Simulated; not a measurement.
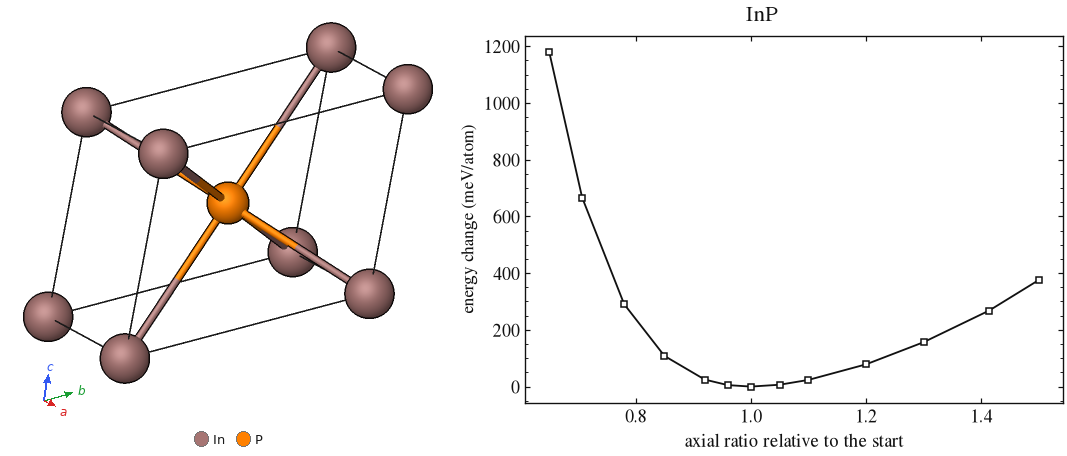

**Figure.** Energy change against relative axial ratio for InP, space group Fm-3m (No. 225). The cell is drawn beside the plot.

The energy change is 1178 meV/atom at relative axial ratio 0.650 and 375 meV/atom at 1.500; the lowest computed point is at relative axial ratio 1.000 (0 meV/atom).

Calculation: deformation of a crystal at fixed volume, lengths along the axis scaled against those across it, fractional coordinates fixed, by plane-wave density functional theory with PAW datasets, free energies less that of the undisturbed cell; scalar-relativistic. Level: PBE, no spin polarisation.

| setting | value |
| --- | --- |
| wave cutoff | 420 eV |
| k mesh | 16×16×16 |
| occupations | Gaussian |
| smearing width | 0.15 eV |
| k shift | (0, 0, 0) (mesh steps) |
| start | as given |
| path | tetragonal |
| axis direction | (0, 0, 1) (Cartesian unit vector) |

The given structure:
```yaml
crystal:
  lattice:
    - [0.00000, 2.85500, 2.85500]
    - [2.85500, 0.00000, 2.85500]
    - [2.85500, 2.85500, 0.00000]
  atoms:
    - { symbol: In, position: [0.00000, 0.00000, 0.00000] }
    - { symbol: P, position: [0.50000, 0.50000, 0.50000] }
```

Note: reference crystal is not relaxed.

Cost: 13 of the runs behind this (PBE single point; inputs of 2 atoms) needed 3.1 to 7.8 s of wall time each (median 6.6 s), on one thread (processor not recorded). The program was a development build.
